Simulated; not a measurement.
Input file:

```
crystal:
  lattice:
    - [4.38118796, 0.0, 0.0]
    - [0.0, 4.38118796, 0.0]
    - [0.0, 0.0, 8.9822438]
  atoms:
    - { symbol: Sr, position: [0.0, 0.5, 0.66746461] }
    - { symbol: Sr, position: [0.5, 0.0, 0.33253539] }
    - { symbol: Sn, position: [0.5, 0.0, 0.94736924] }
    - { symbol: Sn, position: [0.0, 0.5, 0.05263076] }
    - { symbol: P, position: [0.0, 0.5, 0.32605664] }
    - { symbol: P, position: [0.5, 0.0, 0.67394336] }
basis:
  ecutwfc: 420
  fft_grid_basis: typed
kpoints:
  mp_grid: { grid: [8, 8, 4] }
hamiltonian:
  xc: pbe
  pseudopotentials: { kind: paw }
scf:
  occupations: { method: gaussian, width: 0.05 }
output:
  forces: true
  stress: true
  eigenvalues: true
  bader: true
  write_density: true
  volumetric_format: npy
  elf: true
```

Command:

```sh
dft run input.yaml --threads 2 --pin off --max-ram 4096MiB --backend cpu --events-out ev --progress --plain --runs-dir out
```

The picture shows the conventional cell (a = 4.38 Å, b = 4.38 Å, c = 8.98 Å, α = 90.00°, β = 90.00°, γ = 90.00°).

Space group P4/nmm. The cell comes from a database of computed structures, not from a measurement.

These are results of DFT PBE, scalar-relativistic, plane waves, PAW, not measurements.

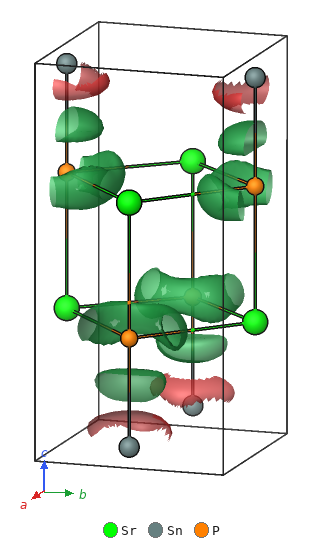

SrSnP. Density of the crystal less the sum of free-atom densities: green surfaces at +0.04 and red ones at −0.04 e/Å³, in the conventional cell seen slightly off an axis (the regions close to the nuclei are left out). Cores are masked to 1.0 Å (Sr), 0.9 Å (Sn) and 0.8 Å (P).

Core electrons are frozen (PAW), so the fields are smoothed inside the atomic spheres.

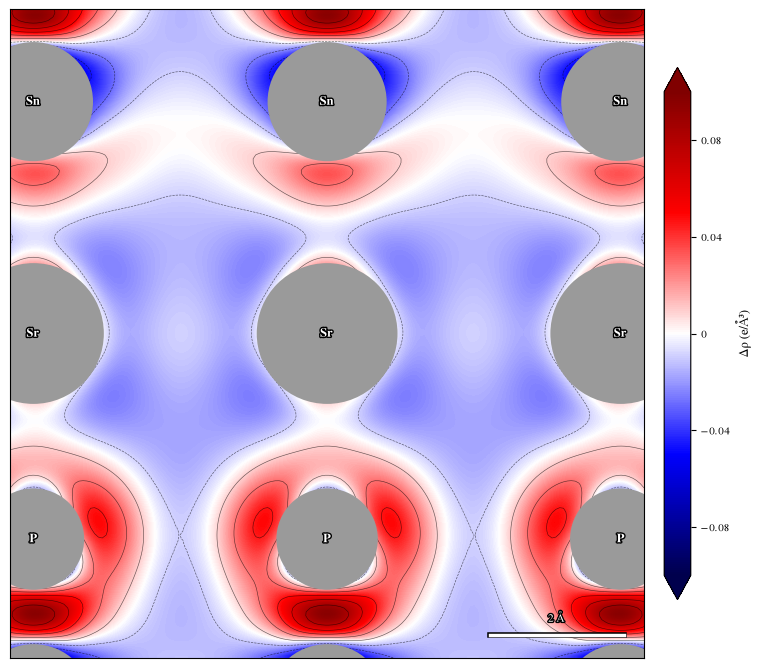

Also shown: a map on the (010) plane of the conventional cell, with grey discs over the atomic cores.

Describe the bonding charge.

Answer. P–Sn (2.46 Å): Δρ is +0.09 e/Å³ at the midpoint, where it peaks: bond charge of a polar bond. P–Sr (3.07 Å): Δρ is about zero at the midpoint, so little or no bond charge builds up halfway. Sn–Sn (3.24 Å): Δρ is +0.03 e/Å³ at the midpoint (this contact isn't in the plane drawn). Sn–Sr (3.46 Å): Δρ is about zero at the midpoint. Over the whole cell, outside the masked cores, the largest gain, 0.1 e/Å³, lies 1.1 Å from a phosphorus nucleus and 1.4 Å from a tin one, and the largest loss lies at the edge of the masked core of Sn. The rearranged charge, half the integral of |Δρ|, is about 0.22 e an atom. Bader charges: Sr +1.40, Sn +0.06 and P −1.46 e.

Does the calculation give a gap?

Answer. It is a metal at this level of theory.

Cost of the run: 52 s on 2 threads of Arm Neoverse N1, on a shared host, peak memory 0.53 GiB.
